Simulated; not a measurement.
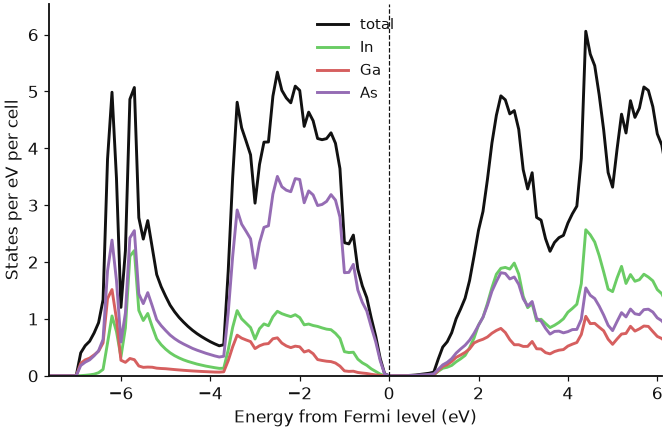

Density of states of In2GaAs3, space group I-4m2, 6 atoms in the cell. DFT r2SCAN, scalar-relativistic, plane waves, PAW, no spin polarisation, 12×12×12 k mesh, 500 eV cutoff. Energies are counted from the Fermi level. The partial curves are projected on Löwdin-orthogonalised atomic shells.

There is a gap; over the k points computed it is 0.20 eV. By projected weight, the top eV of the valence band is As (80 %) and In (15 %). The upper group of valence states starts about 6.8 eV under the valence-band top (which lies at −0.1 eV on this axis), with a gap beneath it; it holds about 18 electrons a cell.

The r2SCAN single point behind this (6 atoms in its input) needed 7.9 min of wall time on one thread of Intel Xeon 6975P-C (Granite Rapids), with a peak memory of 2 GiB. The host was shared with other jobs. The program was a development build.
